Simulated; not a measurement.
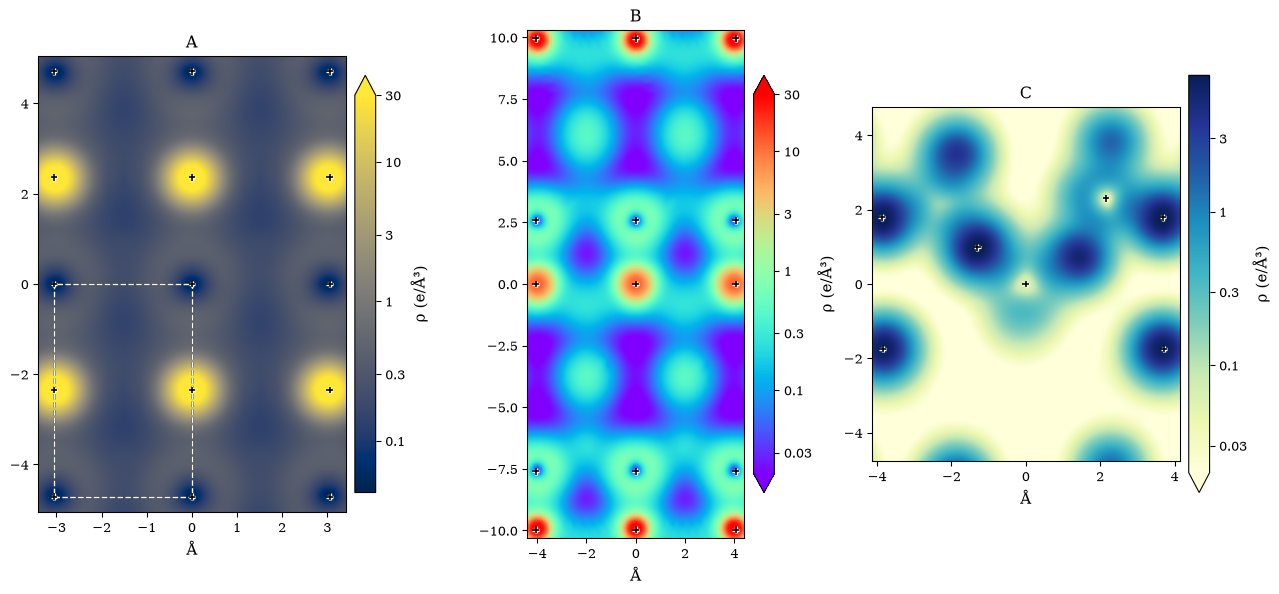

The valence electron density of 3 systems, each on a plane through atoms (crosses mark nuclei in the plane).

Computed with DFT PBE, scalar-relativistic, plane waves, PAW.

System 1: InGaP₂, the (010) plane of the conventional cell. Space group R3m; a structure from a database of computed crystals, not necessarily the ambient phase.

```
In Ga P
1.0
     4.05334    0.00000    0.00000
    -2.02667    3.51029    0.00000
     0.00000    0.00000   19.93598
In Ga P
3 3 6
Direct
  0.33333 0.66667 0.16719
  0.00000 0.00000 0.50053
  0.66667 0.33333 0.83386
  0.00000 0.00000 0.00022
  0.66667 0.33333 0.33355
  0.33333 0.66667 0.66689
  0.00000 0.00000 0.11949
  0.66667 0.33333 0.45282
  0.33333 0.66667 0.78616
  0.33333 0.66667 0.29643
  0.00000 0.00000 0.62976
  0.66667 0.33333 0.96310
```

System 2: Si₁₁PO₂₄ (cell with a defect), the (010) plane of the calculation cell. Spin-polarised.

System 3: SiNi, the (010) plane of the conventional cell. Space group Pmmn; computed without spin polarisation.

**Match each panel to its system.**

Panel A is system 3, SiNi: the plane holds Si and Ni. Si–Ni (2.36 Å): ρ is about 0.41 e/Å³ halfway. Panel B is system 1, InGaP₂: the plane holds In, Ga and P. Ga–P (2.38 Å): ρ at the midpoint is about 0.53 e/Å³. Panel C is system 2, Si₁₁PO₂₄: the plane holds P, Si and O. Si–O (1.63 Å): ρ at the midpoint is about 1.2 e/Å³.

Wall times: PBE cell relaxation (2 runs, 4 atoms), 58 s to 2.1 min each on 1 to 2 threads; PBE relaxation (36 atoms), 8.6 min on 4 threads. They ran on various Arm Neoverse and Intel Xeon processors. Launch command of the longest: `dft run input.yaml --threads 4 --pin off --max-ram 10240MiB --backend cpu --events-out ev --progress --plain --runs-dir out`. This isn't a like-for-like benchmark. The hosts were shared with other jobs. The program was a development build.
